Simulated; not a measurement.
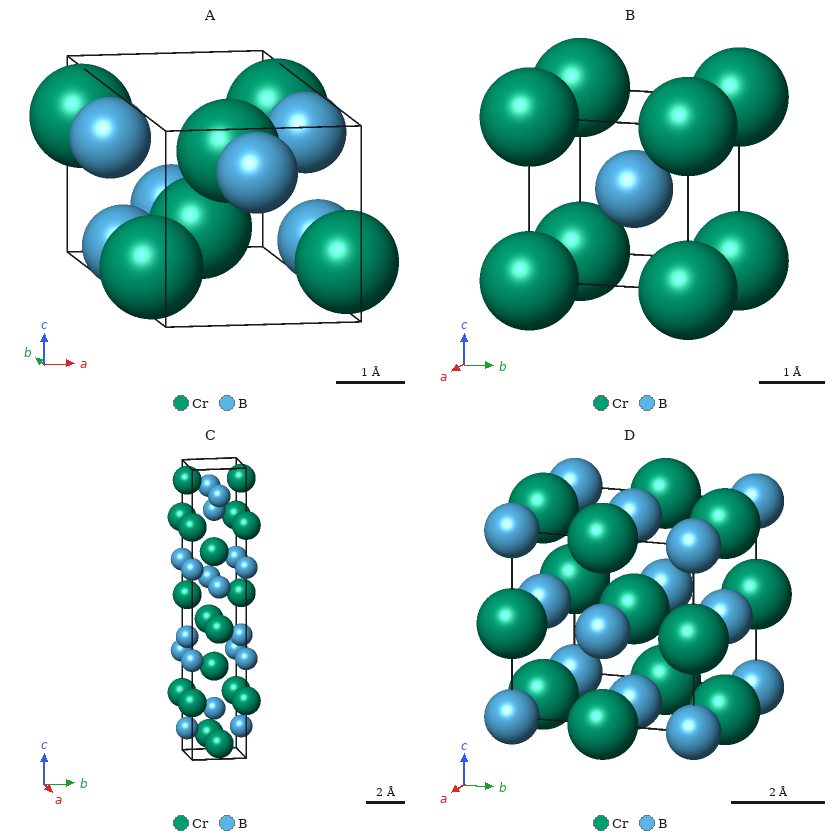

Four structures of CrB, each relaxed to rest (conventional cells in solid outline, small ones repeated, each panel with its own scale). Method: DFT PBE, scalar-relativistic, plane waves, PAW, without spin polarisation (spin-restricted runs, not always the ground states).

**Name the structure in each panel.**

A: 8 atoms a cell on a base-centred orthorhombic lattice, Cmcm; B: caesium chloride (CsCl, B2) type, Pm-3m; C: 16 atoms a cell on a body-centred tetragonal lattice, I4_1/amd; D: rock salt (NaCl type), Fm-3m.

**Rank them by energy, lowest first.**

C, then A (+9 meV/atom), D (+471 meV/atom) and B (+665 meV/atom), energies at zero smearing.

**Collect the results in a table.**

| panel | structure | E − E(lowest) (meV/atom) | volume (Å³/atom) | gap (eV) |
| --- | --- | --- | --- | --- |
| C | I4_1/amd | 0 | 8.3 | metal |
| A | Cmcm | 9 | 8.3 | metal |
| D | Fm-3m | 471 | 9.0 | metal |
| B | Pm-3m | 665 | 8.5 | metal |

Some of these may be structure types tried for this composition rather than known phases, and the most stable form need not be among them. Gaps are taken on the k-mesh or band path of each run.

Time and hardware: 4 timed runs behind this (PBE cell relaxation; inputs of 2 to 8 atoms) needed 5.8 to 99 s of wall time each, on 1 to 4 threads of various Arm Neoverse and Intel Xeon processors. The hosts were shared, and the program was a development build.
